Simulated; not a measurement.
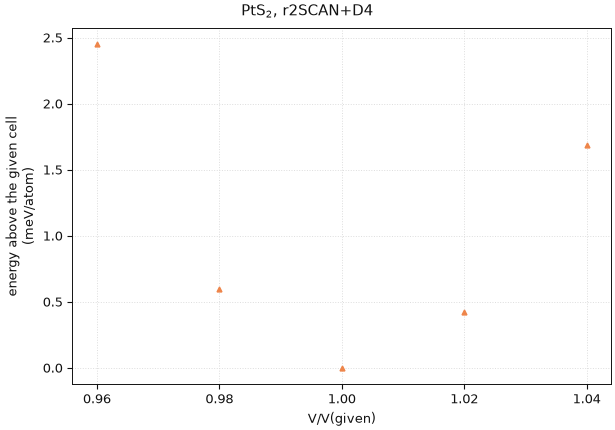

Plotted: energy above the given cell against V/V(given) for PtS₂, space group P-3m1 (No. 164).

The given structure:
```
CELL_PARAMETERS angstrom
3.55121 0.00000 0.00000
-1.77561 3.07544 0.00000
0.00000 0.00000 5.19293
ATOMIC_POSITIONS crystal
Pt 0.00000 0.00000 0.00000
S 0.33333 0.66667 0.23595
S 0.66667 0.33333 0.76405
```

Computed with an electronic-structure code: plane-wave density functional theory, PAW datasets, Gaussian smearing 0.05 eV: equation of state, the given zero-pressure cell scaled in volume with shape and atoms relaxed (as far as symmetry leaves them free). Level: r2SCAN with D4, no spin polarisation. The state reached is without moments.

- exact exchange fraction: 0
- fraction rule: fixed
- exchange screening: 0 1/Å
- wave cutoff: 500 eV
- k mesh: 8×8×6

V(given) is 18.90 Å³/atom.

From this curve and the settings, what does the calculation give for the pressure at the same points?

The pressure falls from 1.07 GPa at V/V(given) 0.96 to −0.71 GPa at 1.04, and changes sign near 1.00.

| V/V(given) | pressure (GPa) |
| --- | --- |
| 0.96 | 1.07 |
| 0.98 | 0.49 |
| 1.00 | 0.02 |
| 1.02 | −0.39 |
| 1.04 | −0.71 |

Limits of the calculation: no spin-orbit coupling, which matters for these elements.

Run times: 5 of the runs behind this (inputs of 3 atoms) took 13 to 14 s of wall time each (median 13 s), on 4 threads of Arm Neoverse N1. Launch command: `dft run input.yaml --threads 4 --pin off --max-ram 8192MiB --backend cpu --events-out ev --progress --plain --runs-dir out`. The hosts were shared, so the times are rough. The program was a development build.
